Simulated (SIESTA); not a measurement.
**BN: 7 runs along one coordinate**

System: BN (F-43m, 2 atoms in the cell).
Method: Kohn-Sham DFT of a periodic cell, LDA, PseudoDojo 0.4 standard, converted to PSML, no spin polarisation (SIESTA 5.4.2).

The 7 runs differ only in the geometry, by an even scaling of the cell at fixed fractional positions. The structure derives from a Materials Project entry.

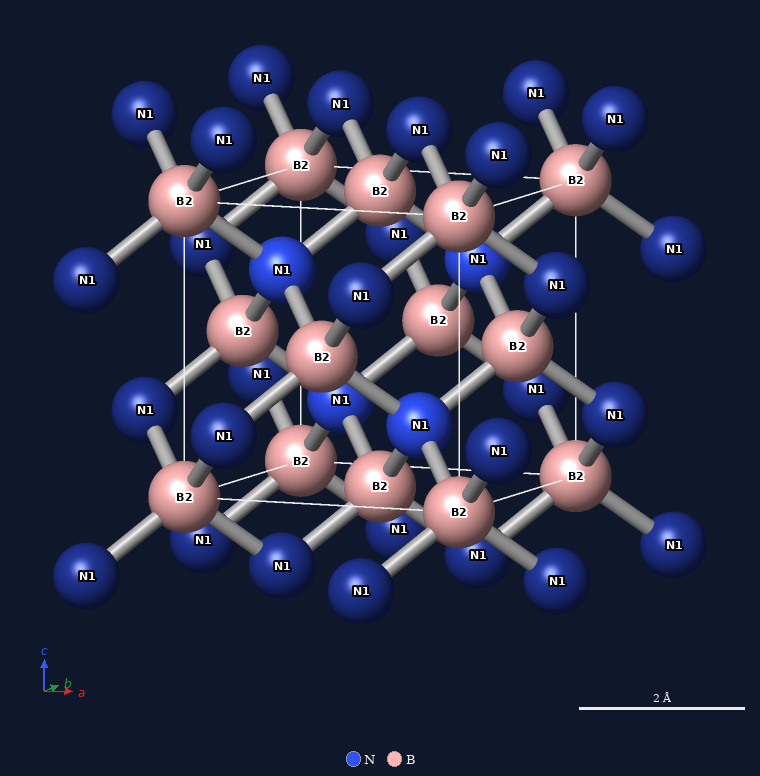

Figure 1. The structure of run 4 (ball-and-stick view of the cell 4 times as large as that of the calculation, set on its symmetry axes, seen slightly off an axis; neighbours outside the cell are drawn fainter; atoms are numbered from 1 in the order of the input). An atom can appear more than once, as a periodic image.

### Input of run 4
```
SystemName                      BN
SystemLabel                     BN
NumberOfSpecies                 2
NumberOfAtoms                   2
%block ChemicalSpeciesLabel
  1   7 N
  2   5 B
%endblock ChemicalSpeciesLabel

LatticeConstant                 1.0 Ang
%block LatticeVectors
     0.0000000000     1.8130010000     1.8130010000
     1.8130010000     0.0000000000     1.8130010000
     1.8130010000     1.8130010000     0.0000000000
%endblock LatticeVectors
AtomicCoordinatesFormat         Fractional
%block AtomicCoordinatesAndAtomicSpecies
     0.2500000000     0.2500000000     0.2500000000  1  N
     0.0000000000     0.0000000000     0.0000000000  2  B
%endblock AtomicCoordinatesAndAtomicSpecies

%block kgrid.MonkhorstPack
   13   0   0  0.0
    0  13   0  0.0
    0   0  13  0.0
%endblock kgrid.MonkhorstPack
XC.Functional                   LDA
XC.Authors                      PW92
PAO.BasisSize                   DZP
PAO.EnergyShift                 0.003 Ry
Mesh.Cutoff                     800 Ry
OccupationFunction              FD
ElectronicTemperature           0.05 eV
MaxSCFIterations                120
SCF.MustConverge                false
SCF.Mixer.Method                Pulay
SCF.Mixer.Weight                0.25
SCF.Mixer.History               8
SCF.DM.Tolerance                5.0e-05
SCF.H.Tolerance                 1.0e-03 eV
WriteForces                     true
Charge.Mulliken                 end
```

Command:
```bash
siesta BN.fdf > BN.out 2>&1
```

Run 5 differs from it as follows:
```diff
-     0.0000000000     1.8130010000     1.8130010000
-     1.8130010000     0.0000000000     1.8130010000
-     1.8130010000     1.8130010000     0.0000000000
+     0.0000000000     1.8250079791     1.8250079791
+     1.8250079791     0.0000000000     1.8250079791
+     1.8250079791     1.8250079791     0.0000000000
```

### Results, with one run withheld

| run | volume per atom (Å³) | free energy per atom, from the lowest run given (meV) | pressure (GPa) | gap on the mesh (eV) |
| --- | --- | --- | --- | --- |
| 1 | 5.602 | 7.93 | 14.52 | 4.61 |
| 2 | 5.721 | 0.67 | 5.20 | 4.58 |
| 3 | 5.840 | 0.00 | −3.25 | 4.55 |
| 4 | 5.959 | 5.32 | −10.90 | 4.51 |
| 5 | 6.078 | ? | ? | ? |
| 6 | 6.198 | 31.81 | −24.27 | 4.45 |
| 7 | 6.317 | 52.05 | −30.02 | 4.42 |

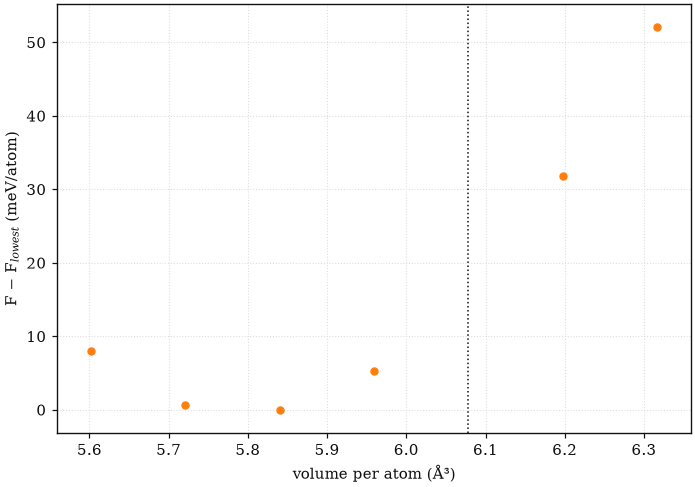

Figure 2. Free energy per atom of the runs given; the dotted line marks run 5.

What should run 5 give?

A cubic polynomial in V^(−2/3) (the Birch–Murnaghan form), fitted to the 6 runs given, misses them by at most 0.03 meV per atom. With x = V^(−2/3) − 0.30521 Å⁻², it reads F = 3.5218 − 1661.1 x + 1.7331e+05 x² − 1.1226e+05 x³ (meV per atom). At run 5 it gives 16.02 meV per atom, and the run itself gives 16.09. The slope of the fit gives a pressure −dF/dV of −17.87 GPa there, and the run prints −17.89 GPa. The fit has its minimum at 5.793 Å³ per atom, where V d²F/dV² gives 406 GPa: the bulk modulus at this level, since symmetry fixes the shape and the positions. The gap on the mesh goes, without turning, from 4.61 eV in run 1 to 4.42 eV in run 7; run 5 has 4.48 eV. These are gaps of this functional on this mesh, which can miss the band edges; they aren't the measured gap.

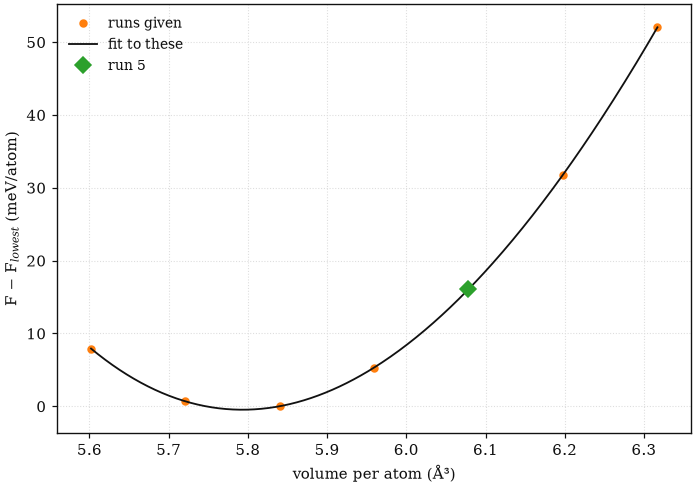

Figure 3. The fit and the withheld run.

### Some lines of the output (run 5)
```
[...]
outcell: Cell volume (Ang**3)        :     12.1569
stepf: Fermi-Dirac step function
siesta: Etot    =      -364.343608
siesta: FreeEng =      -364.343608
        iscf     Eharris(eV)        E_KS(eV)     FreeEng(eV)     dDmax    Ef(eV) dHmax(eV)
siesta: E_KS(eV) =             -365.0809
siesta: E_KS - E_eggbox =      -365.0809
siesta: Etot    =      -365.080885
siesta: FreeEng =      -365.080885
siesta:         Fermi =      -6.061759
siesta: Cell volume =         12.156941 Ang**3
    Orbital volume contribution        =           1.360148 eV
```

Notes: Points of doubt noted for this run: mulliken charges of long orbitals. With a small basis of atomic orbitals these values can differ much from converged plane-wave results.

Time and hardware: 7 timed runs behind this (LDA single point; inputs of 2 atoms) needed 94 s to 2.2 min of wall time each (median 1.8 min), on one thread of Intel Xeon Platinum 8488C (Sapphire Rapids). Launch command of the longest: `siesta < BN.fdf > BN.out 2>&1`. The hosts were shared with other jobs, which can slow a run.
